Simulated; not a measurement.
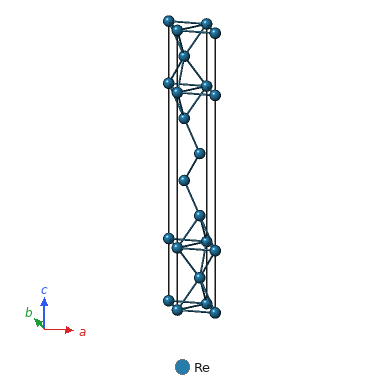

System: Re, space group R-3m (No. 166). The picture shows the conventional cell.

Structure:
```xyz
3
Lattice="1.3839 0.7990 6.6986 -1.3839 0.7990 6.6986 0.0000 -1.5980 6.6986" Properties=species:S:1:pos:R:3 pbc="T T T"
Re    0.0000    0.0000   15.6311
Re    0.0000    0.0000    4.4648
Re    0.0000    0.0000    0.0000
```

How it was computed, with an electronic-structure code: plane-wave DFT, no spin polarisation; energies at scaled volumes of the given cell, shape and fractions fixed, counted from the fit's minimum, third-order Birch-Murnaghan fit. Level: PBE.

- k mesh: 11×11×11
- occupations: Fermi–Dirac
- smearing width: 0.05 eV
- potentials: built-in PAW
- wave cutoff: 420 eV
- density cutoff: 1680 eV

Predict the energy and pressure against volume. The volume takes the values 13.93, 14.22, 14.52, 14.81, 15.11, 15.41, 15.70 Å³/atom.

A third-order Birch–Murnaghan fit gives V0 = 14.97 Å³/atom, B0 = 363 GPa and B′ = 4.3. The energy is 93.12 meV/atom at volume 13.93 Å³/atom and 37.70 meV/atom at 15.70 Å³/atom; the lowest computed point is at volume 15.11 Å³/atom (1.55 meV/atom), in a single well. The pressure falls from 30.55 GPa at volume 13.93 Å³/atom to −15.69 GPa at 15.70 Å³/atom, and changes sign near 14.97 Å³/atom.

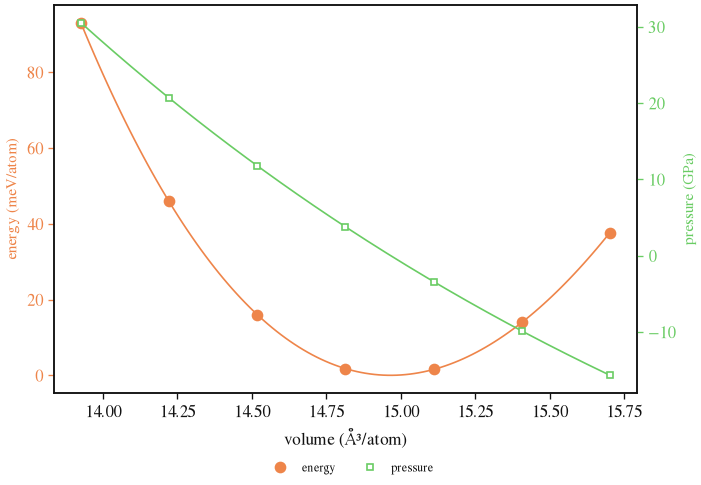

Limits of the calculation: the atomic fractions, and in a volume scan the shape, are frozen while scaling, which makes layered, chain and framework solids too stiff.

The PBE equation of state behind this (3 atoms in its input) took 16 s of wall time on 2 threads of Intel Xeon Platinum 8581C (Emerald Rapids). The host was shared, so the time is rough. The program was a development build.
